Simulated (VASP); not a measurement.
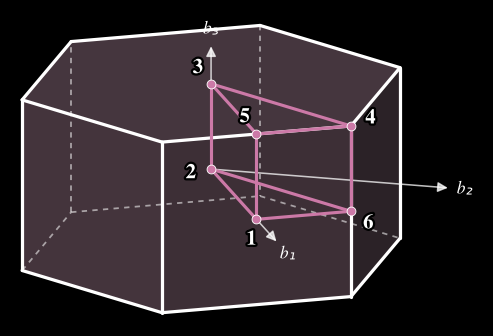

Crystal: CdTe, a cell listed in the Materials Project, as set up for an electronic-structure calculation. The first Brillouin zone of a primitive hexagonal lattice (hP; extended symbol hP2) is drawn with its special points numbered. All values are computed from the atomic coordinates in the standard setting (tolerance 0.002 Å).

a = 4.633 Å, b = 4.633 Å, c = 7.602 Å, α = 90.00°, β = 90.00°, γ = 120.00°.

Labels and path follow the convention of Hinuma et al. (2017), as computed by seekpath; the arrows show the directions of the reciprocal primitive vectors b₁, b₂, b₃, in which coordinates are given.

**Give the label and coordinates of each numbered point.**

```
no.  label      coordinates
  1      M      (1/2, 0, 0)
  2      Γ        (0, 0, 0)
  3      A      (0, 0, 1/2)
  4      H  (1/3, 1/3, 1/2)
  5      L    (1/2, 0, 1/2)
  6      K    (1/3, 1/3, 0)
```

Time and hardware: the PBE single point behind this (4 atoms in its input) took 67 s on one MPI rank of Intel Xeon Platinum 8488C (Sapphire Rapids). Launch command: `mpirun -np 1 vasp_std > vasp.out`. The host was shared, so the time is rough.
